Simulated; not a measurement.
# TiAl3: what the fields show

The calculation's input:

```
crystal:
  lattice:
    - [-1.9077740735, 1.9077740735, 4.276996808]
    - [1.9077740735, -1.9077740735, 4.276996808]
    - [1.9077740735, 1.9077740735, -4.276996808]
  atoms:
    - { symbol: Ti, position: [0.0160951169, 0.0160951169, 0.0321902339] }
    - { symbol: Al, position: [0.5159236093, 0.5159236093, 0.0318472187] }
    - { symbol: Al, position: [0.7277613044, 0.2277613044, 0.4555226088] }
    - { symbol: Al, position: [0.2277613044, 0.7277613044, 0.4555226088] }
basis:
  ecutwfc: 420
kpoints:
  mp_grid: { grid: [18, 18, 18] }
hamiltonian:
  xc: pbesol
scf:
  occupations: { method: gaussian, width: 0.15 }
output:
  forces: true
  stress: true
  eigenvalues: true
  write_density: true
  write_potential: true
  elf: true
  volumetric_format: npy
```

Command:

```sh
dft run input.yaml --threads 2 --pin off --max-ram 5120MiB --backend cpu --events-out ev --progress --plain --runs-dir out
```

Below, planes, directions and counts refer to the conventional cell (a = 5.40 Å, b = 8.55 Å, c = 5.40 Å, α = 90.00°, β = 90.00°, γ = 90.00°).

Space group Fmm2; a cell that goes back to a database of computed crystals (as listed there, or changed since), not necessarily the ambient phase; not relaxed (largest force 0.8 eV/Å); computed without spin polarisation.

Theory: DFT PBEsol, scalar-relativistic, plane waves, PAW.

The density is the valence pseudo-density of a PAW calculation; it isn't the true density close to the nuclei.

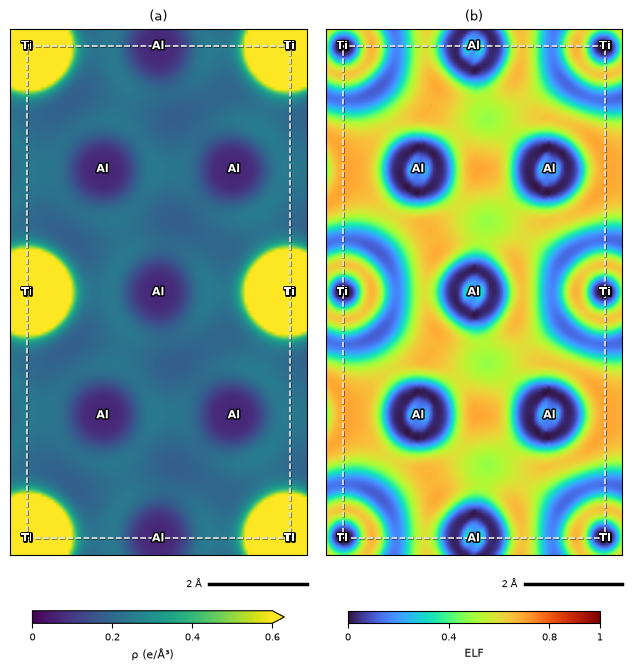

Figure 1. (a) valence electron density; (b) ELF on the (11̄0) plane of the conventional cell.

What does the map show?

- The plane passes through Ti and Al nuclei.
- Ti–Al (2.70 Å): ρ is about 0.24 e/Å³ halfway; the ELF is about 0.40 at the midpoint.
- Al–Al (2.70 Å): the density is about 0.23 e/Å³ at the midpoint; the ELF peaks at about 0.70 between the atoms.
- Ti–Al (2.77 Å): ρ at the midpoint is about 0.23 e/Å³; the ELF is about 0.40 at the midpoint.
- Al–Al (2.77 Å): ρ is about 0.22 e/Å³ halfway; the ELF peaks at about 0.65 between the atoms.
- Ti–Al (2.97 Å): ρ at the midpoint is about 0.19 e/Å³; the ELF is about 0.35 at the midpoint.
- Between the atoms the lowest density in this plane is 0.18 e/Å³.
- The features right at Ti lie inside the PAW spheres, where the map follows smoothed inner orbitals and isn't to be read closely.

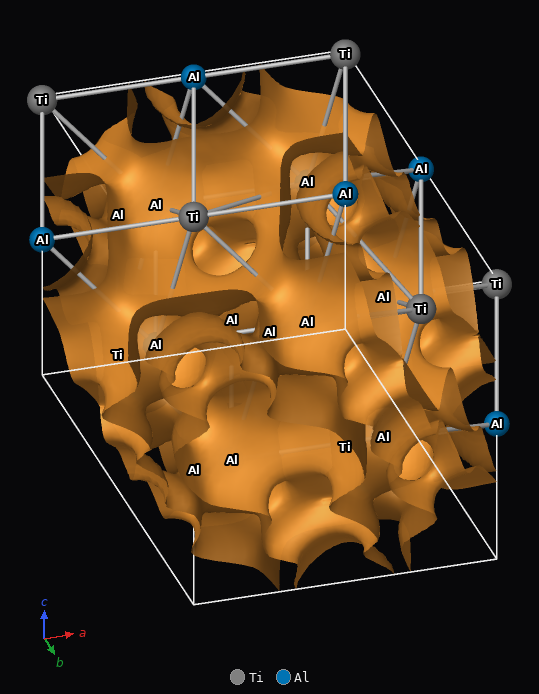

Figure 2. Isosurface of the ELF at 0.55 (orange), seen at an oblique angle. Only the valence region is drawn (cores and ρ < 0.01 e/Å³ removed). Sticks mark near contacts.

Identify the bonds, lone pairs and shells in this picture.

The surface consists of one network that runs through the whole crystal, counted in one cell of 16 atoms. Regions shared between cells count once.

Does the calculation give a band gap?

It is metallic or semimetallic at this level of theory: no gap opens.

Run time: the PBEsol single point behind this (4 atoms in its input) took 93 s of wall time on 2 threads of Intel Xeon at 2.5 GHz (Skylake/Cascade Lake), with a peak memory of 1.1 GiB. The host was shared, so the time is rough. The program was a development build.
